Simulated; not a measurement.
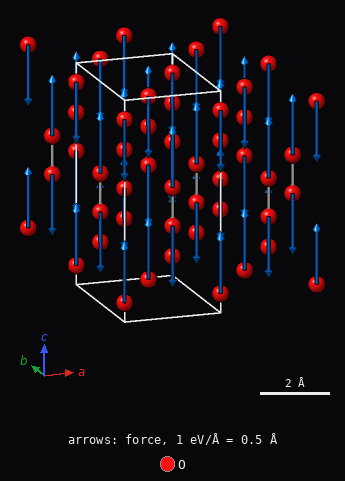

Starting geometry of solid O (set up in Fmmm) (coarse preliminary run) with the computed forces as blue arrows. Style: ball-and-stick. Shown: the conventional cell (4 times the calculation's cell), repeated 2 × 2 × 1 with one cell outlined, slightly off an axis. Lengths and directions refer to the drawn axes.

All numbers below come from DFT PBE+D3(BJ), scalar-relativistic, plane waves, PAW. (plane-wave cutoff 420 eV; k-point mesh 8 × 8 × 8; occupations gaussian; smearing width 0.1 eV; no spin polarisation; cell and atoms relaxed; force threshold 0.05 eV/Å; at most 80 steps)

Is this structure relaxed? If not, where do the atoms go?

Answer. It isn't relaxed: the largest force vector, on O atoms, is 3.78 eV/Å. Measured relative to the changing cell, the final displacements run against the starting forces (cosine between the two patterns −1.00). After 12 accepted moves (17 points after the start) the energy has fallen by 128 meV per atom. Largest force component: 3.8 eV/Å at the start, 0.028 eV/Å at the end. Pressure: 11.67 GPa at the start and 0.08 GPa at the end. The line search rejected the trial step at point 13 of the run, counted from 0. At 4 points the geometry stayed and the basis and grid were re-selected for the new cell (energy shift of 11.6 meV per atom at most each time). The largest moves relative to the cell, 0.096 Å, are those of O atoms. Cell: a 2.957 → 3.290 Å (+11.3 %), b 4.215 → 3.504 Å (−16.9 %), c 6.690 → 8.059 Å (+20.5 %). Volume +11.4 %. Among the contacts that change: O–O 1.165 → 1.213 Å. The space group stays Fmmm (No. 69).

Timing: a run of the PBE+D3(BJ) cell relaxation behind this (2 atoms in its input) took 7.5 s of wall time on 2 threads of Intel Xeon 6975P-C (Granite Rapids). Command: `dft run input.yaml --threads 2 --pin off --max-ram 5120MiB --backend cpu --events-out ev --progress --plain --runs-dir out`. The host was shared, so the time is rough. The program was a development build.
